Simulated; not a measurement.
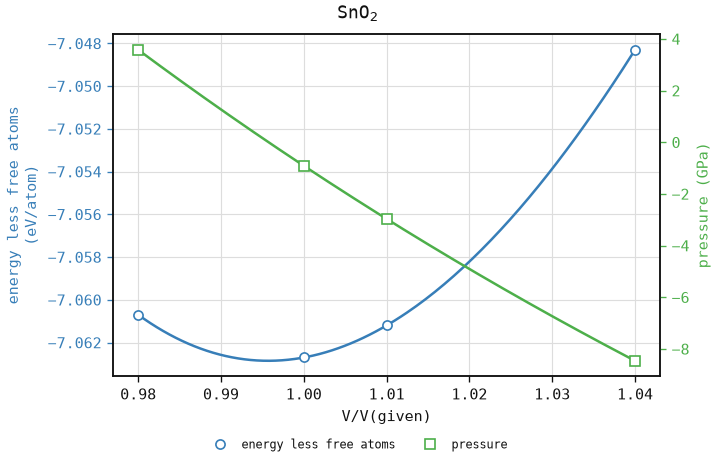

The plot gives the computed energy less free atoms and pressure against V/V(given) for SnO₂, space group P4_2/mnm (No. 136).

Structure:
```yaml
crystal:
  lattice:
    - [4.73735, 0.00000, 0.00000]
    - [0.00000, 4.73735, 0.00000]
    - [0.00000, 0.00000, 3.18640]
  atoms:
    - { symbol: Sn, position: [0.00000, 0.00000, 0.00000] }
    - { symbol: Sn, position: [0.50000, 0.50000, 0.50000] }
    - { symbol: O, position: [0.30562, 0.30562, 0.00000] }
    - { symbol: O, position: [0.19438, 0.80562, 0.50000] }
    - { symbol: O, position: [0.69438, 0.69438, 0.00000] }
    - { symbol: O, position: [0.80562, 0.19438, 0.50000] }
```

Calculation: periodic Kohn-Sham DFT of a crystal at fixed atoms, scaled to the stated factor times the given cell; pressure positive in compression, energy less spherical unpolarised free atoms. Level: LDA.

- method: all-electron LAPW
- relativity: scalar
- k mesh: 4×4×6
- occupations: Fermi–Dirac
- smearing width: 0.03 eV
- basis error target: 1 (meV/atom)
- nucleus: Gaussian

V(given) is 11.92 Å³/atom.

At which V/V(given) is the energy less free atoms least?

Answer. The lowest computed point is at V/V(given) 1.00 (−7.0627 eV/atom).

What does the pressure do across the range?

Answer. It falls from 3.6 GPa at V/V(given) 0.98 to −8.5 GPa at 1.04, and changes sign near 1.00.

Limits of the calculation: the atomic fractions, and in a volume scan the shape, are frozen while scaling, which makes layered, chain and framework solids too stiff.

The computed values:

```
V/V(given)  energy less free atoms (eV/atom)  pressure (GPa)
      0.98                           -7.0607             3.6
      1.00                           -7.0627            -0.9
      1.01                           -7.0612            -3.0
      1.04                           -7.0483            -8.5
```

Time and hardware: 4 timed runs behind this (inputs of 6 atoms) took 42 s to 1.8 min of wall time each, on 2 threads of Arm Neoverse V1. Launch command: `dft run input.yaml --threads 2 --pin off --max-ram 8192MiB --backend cpu --events-out ev --progress --plain --runs-dir out`. The hosts were shared, and the program was a development build.
